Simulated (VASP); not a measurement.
**A series of single points on ZnSe**

System: ZnSe (P6₃mc, 4 atoms in the cell).
Method: Kohn-Sham DFT of a periodic cell, PBE, VASP PAW PBE potentials, recommended, no spin polarisation (VASP 6.6.1).

The 7 runs differ only in the geometry, by an even scaling of the cell at fixed fractional positions. The structure derives from an entry of the Crystallography Open Database.

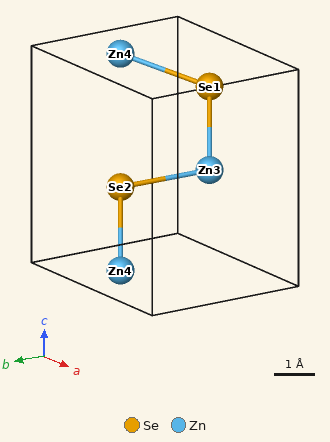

Figure 1. The structure of run 4 (ball-and-stick view of the cell of the calculation, seen at an oblique angle; atoms are numbered from 1 in the order of the input).

### INCAR of run 4
```
PREC = Accurate
ENCUT = 520
EDIFF = 1E-7
ISMEAR = -1
SIGMA = 0.05
LREAL = False
LASPH = True
NELM = 60
ALGO = Normal
ISIF = 2
LWAVE = False
LCHARG = False
GGA = PE
NBANDS = 26
```

### KPOINTS of run 4
```
regular mesh
0
Gamma
  8 8 4
```

### POSCAR of run 4
```
ZnSe
1.0
    3.9800000000      0.0000000000      0.0000000000
   -1.9900000000      3.4467811071      0.0000000000
    0.0000000000      0.0000000000      6.5300000000
Se Zn
2 2
Direct
    0.6666666667      0.3333333333      0.8850000000
    0.3333333333      0.6666666667      0.3850000000
    0.6666666667      0.3333333333      0.5000000000
    0.3333333333      0.6666666667      0.0000000000
```

Command:
```bash
cat potpaw_PBE.64/Se/POTCAR potpaw_PBE.64/Zn/POTCAR > POTCAR
mpirun -np 1 vasp_std > vasp.out
```

Run 6 has the same physical settings and fractional positions; its lattice vectors (Å) are:
```
   4.032374    0.000000    0.000000
  -2.016187    3.492139    0.000000
   0.000000    0.000000    6.615931
```

### Results, with one run withheld

```csv
run,volume per atom (Å³),"free energy per atom, from the lowest run given (meV)",pressure (GPa),gap on the mesh (eV)
1,21.051,65.74,8.78,1.71
2,21.499,43.85,6.89,1.62
3,21.947,26.95,5.20,1.52
4,22.395,14.54,3.68,1.43
5,22.843,6.17,2.31,1.35
6,23.291,?,?,?
7,23.739,0.00,−0.04,1.18
```

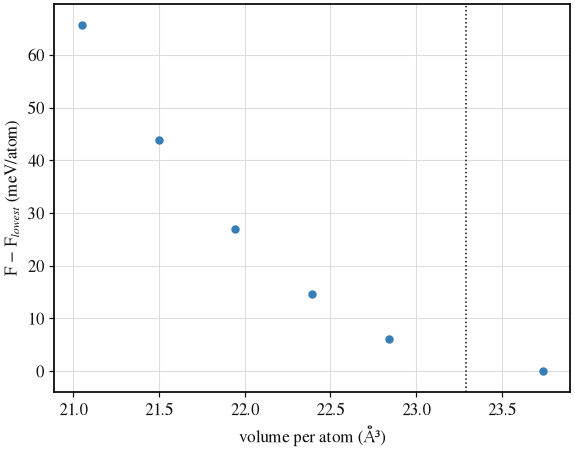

Figure 2. Free energy per atom of the runs given; the dotted line marks run 6.

Estimate the energy of run 6 from the others.

A cubic polynomial in V^(−2/3) (the Birch–Murnaghan form), fitted to the 6 runs given, misses them by under 0.01 meV per atom. With x = V^(−2/3) − 0.12654 Å⁻², it reads F = 19 + 7036.6 x + 6.5801e+05 x² + 1.2089e+06 x³ (meV per atom). At run 6 it gives 1.44 meV per atom, and the run itself gives 1.45. The slope of the fit gives a pressure −dF/dV of 1.08 GPa there, and the run prints 1.07 GPa. The fit has its minimum at 23.726 Å³ per atom, where V d²F/dV² gives 56.2 GPa. Cell shape and fractional positions are held, so this is the stiffness under even scaling; the relaxed bulk modulus wasn't computed. The gap on the mesh goes, without turning, from 1.71 eV in run 1 to 1.18 eV in run 7; run 6 has 1.26 eV. These are gaps of this functional on this mesh, which can miss the band edges; they aren't the measured gap.

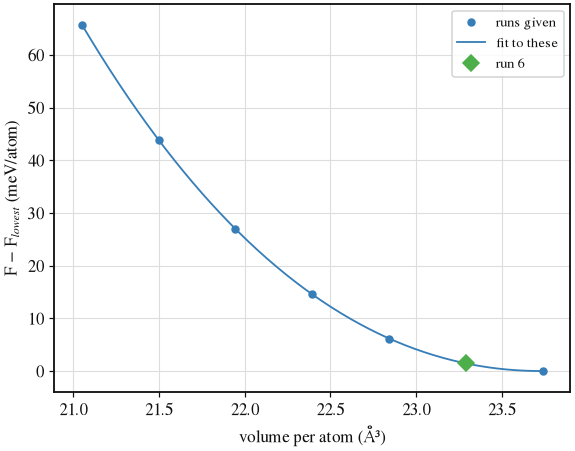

Figure 3. The fit and the withheld run.

### OSZICAR and lines of OUTCAR (run 6)
```
N       E                     dE             d eps       ncg     rms          rms(c)
DAV:   1     0.233149639674E+03    0.23315E+03   -0.16842E+04  1560   0.158E+03
DAV:   2     0.987750807208E+01   -0.22327E+03   -0.21377E+03  1616   0.333E+02
DAV:   3    -0.121623660562E+02   -0.22040E+02   -0.21833E+02  1886   0.104E+02
DAV:   4    -0.126013592225E+02   -0.43899E+00   -0.43817E+00  1740   0.148E+01
DAV:   5    -0.126041535063E+02   -0.27943E-02   -0.27938E-02  1844   0.116E+00    0.649E+00
DAV:   6    -0.120410343088E+02    0.56312E+00   -0.12383E+00  2114   0.288E+01    0.497E+00
DAV:   7    -0.120186194428E+02    0.22415E-01   -0.63991E-01  1666   0.493E+00    0.194E+00
DAV:   8    -0.120190776650E+02   -0.45822E-03   -0.12894E-02  1678   0.114E+00    0.561E-01
DAV:   9    -0.120194276351E+02   -0.34997E-03   -0.37862E-03  2034   0.873E-01    0.103E-01
DAV:  10    -0.120195481225E+02   -0.12049E-03   -0.50759E-04  1738   0.333E-01    0.484E-02
DAV:  11    -0.120196712836E+02   -0.12316E-03   -0.20052E-04  1610   0.943E-02    0.114E-02
DAV:  12    -0.120196778248E+02   -0.65411E-05   -0.10921E-05  1902   0.310E-02    0.677E-03
DAV:  13    -0.120196794243E+02   -0.15995E-05   -0.77875E-06  1596   0.234E-02    0.305E-03
DAV:  14    -0.120196793944E+02    0.29833E-07   -0.25843E-07  1566   0.360E-03
   1 F= -.12019679E+02 E0= -.12019679E+02  d E =-.601123E-07
[... from OUTCAR:]
  free energy    TOTEN  =       -12.01967939 eV
  energy without entropy =      -12.01967933  energy(sigma->0) =      -12.01967936
 E-fermi :   2.0962     XC(G=0):  -9.2081     alpha+bet : -7.0399
  free  energy   TOTEN  =       -12.0196793944 eV
  energy  without entropy=      -12.0196793343  energy(sigma->0) =      -12.01967936
```

Wall-clock times with 4 atoms in the input: PBE equation of state (5 runs), 47 to 82 s each; PBE single point, 62 s. They ran on one MPI rank of Intel Xeon Platinum 8488C (Sapphire Rapids). The times give a sense of scale, and aren't a controlled comparison. The hosts were shared with other jobs.
